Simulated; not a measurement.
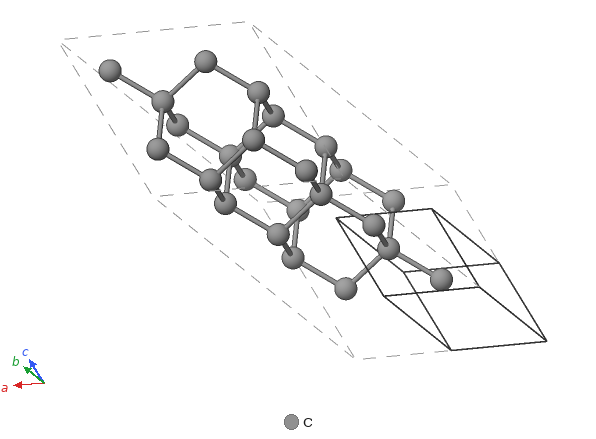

An orthographic ball-and-stick view of the structure, from a general direction. The solid box is one simulation cell, and 2×3×2 cells are shown.

The calculation's input:
```yaml
crystal:
  lattice:
    - [0.0, 1.69423, 1.69423]
    - [1.7834, -0.08917, 1.7834]
    - [1.7834, 1.7834, -0.08917]
  atoms:
    - { symbol: C, position: [0.5, 0.5, 0.5] }
    - { symbol: C, position: [0.75, 0.75, 0.75] }
basis:
  ecutwfc: 420
kpoints:
  mp_grid: { grid: [12, 12, 12] }
hamiltonian:
  xc: pbe
scf:
  occupations: { method: gaussian, width: 0.05 }
output:
  forces: true
  stress: true
  eigenvalues: true
```
Run as:
```sh
dft run input.yaml --threads 1 --pin off --max-ram 2560MiB --backend cpu --events-out ev --progress --plain --runs-dir out
```

Electronic-structure method: DFT PBE, scalar-relativistic, plane waves, PAW. Parameters: plane waves up to 420 eV, k-grid 12×12×12, Gaussian smearing of 0.05 eV, no spin polarisation.

What does the calculation say: metal or gapped?

Answer. A semiconductor at this level, with a gap of 2.87 eV on the k-mesh (the true edges may lie between mesh points, so the gap can be somewhat smaller).

Under what pressure is the structure?

Answer. The computed pressure is 7.1 GPa (compressed: it would expand). The stress isn't hydrostatic: its largest component is 57.1 GPa in size.

The structure comes from a structure as deposited in the Crystallography Open Database. The cell was then strained or its atoms displaced on purpose. It was run through an electronic-structure code as a DFT input.

At this level of theory the run's own cell isn't at rest (compressed, at 7 GPa), so its distances can differ from those at equilibrium, the more so the softer the solid.

The PBE single point behind this (2 atoms in its input) needed 2 s (wall time) on one thread of Arm Neoverse V1, with a peak memory of 0.28 GiB. The host was shared, so the time is rough. The program was a development build.
